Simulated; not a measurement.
Zr2TlC

Space group P6_3/mmc. The cell comes from a database of computed structures, not from a measurement.

```
Zr Tl C
1.0
     3.38072    0.00000    0.00000
    -1.69036    2.92779    0.00000
     0.00000    0.00000   14.99042
Zr Tl C
4 2 2
Direct
  0.33333 0.66667 0.58201
  0.66667 0.33333 0.41799
  0.66667 0.33333 0.08201
  0.33333 0.66667 0.91799
  0.33333 0.66667 0.25000
  0.66667 0.33333 0.75000
  0.00000 0.00000 0.00000
  0.00000 0.00000 0.50000
```

All numbers below come from DFT PBE, scalar-relativistic, plane waves, PAW.

**How does the converged density differ from a superposition of free atoms?**

C–Zr (2.31 Å): Δρ is +0.05 e/Å³ at the midpoint (close to a masked core, so read it with care).
- Zr–Zr (3.14 Å): Δρ is −0.012 e/Å³ at the midpoint.
- Tl–Zr (3.19 Å): Δρ is +0.019 e/Å³ at the midpoint.
- Tl–Tl (3.38 Å): Δρ is about zero at the midpoint.
- Over the whole cell, outside the masked cores, the largest gain, 0.1 e/Å³, lies 0.8 Å from a carbon nucleus, and the largest loss lies at the edge of the masked core of Zr.
- In all about 0.22 e an atom is rearranged against the free atoms.
- Bader charges: Zr +1.51, Tl −0.89 and C −2.14 e.

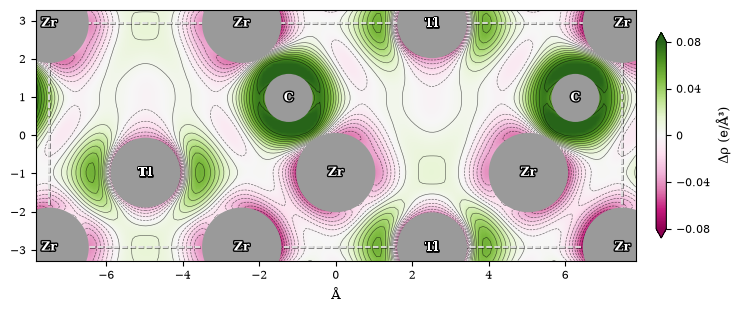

Computed deformation density: a map on the (110) plane of the conventional cell, with grey discs over the atomic cores.

Cores are masked to 1.0 Å (Zr), 0.9 Å (Tl) and 0.6 Å (C).

Core electrons are frozen (PAW), so the fields are smoothed inside the atomic spheres.

The run behind this (8 atoms in its input) took 57 s (wall time) on 2 threads of Arm Neoverse N1, with a peak memory of 0.62 GiB. Launch command: `dft run input.yaml --threads 2 --pin off --max-ram 4096MiB --backend cpu --events-out ev --progress --plain --runs-dir out`. The host was shared with other jobs. The program was a development build.
